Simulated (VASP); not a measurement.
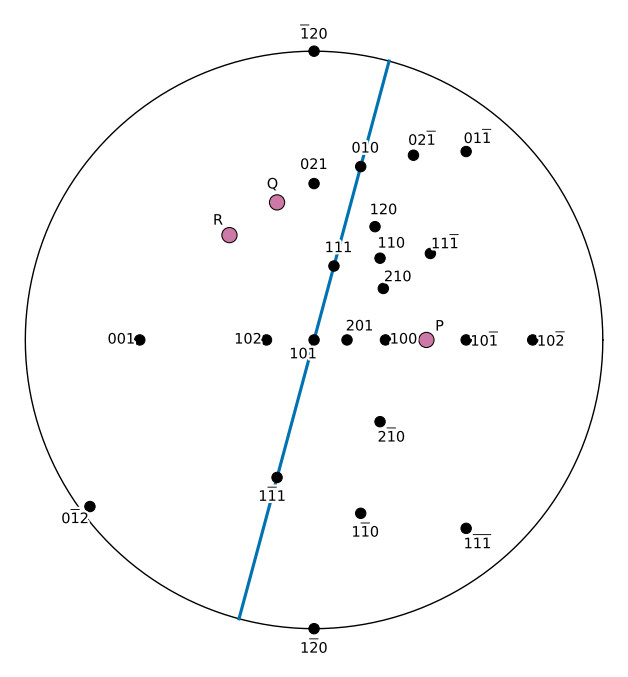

Stereographic projection of plane normals (upper hemisphere) centred on (1 0 1). Crystal: InAs, a cell listed in the Materials Project, as set up for an electronic-structure calculation. Symmetry computed with spglib at a tolerance of 0.002 Å; standard conventional cell.

a = 4.311 Å, b = 4.311 Å, c = 7.089 Å, α = 90.00°, β = 90.00°, γ = 120.00°.

> Index the poles marked P, Q, R.

P is (2 0 −1), in four indices (2 0 −2 −1), 42.5° from the centre; Q is (0 1 1), in four indices (0 1 −1 1), 52.5° from the centre; R is (0 1 2), in four indices (0 1 −1 2), 50.0° from the centre.

> Which zone does the coloured great circle trace?

The zone [1 0 −1]: its poles satisfy h − l = 0.

> What is the angle between the normals of (−1 2 0) and (2 −1 0), and what are their d_hkl = 1/|g|?

120.0°; d = 2.156 Å and 2.156 Å.

Cost: the PBE single point behind this (4 atoms in its input) took 60 s of wall time on one MPI rank of Intel Xeon Platinum 8559C (Emerald Rapids). Command: `mpirun -np 1 vasp_std > vasp.out`. The host was shared with other jobs.
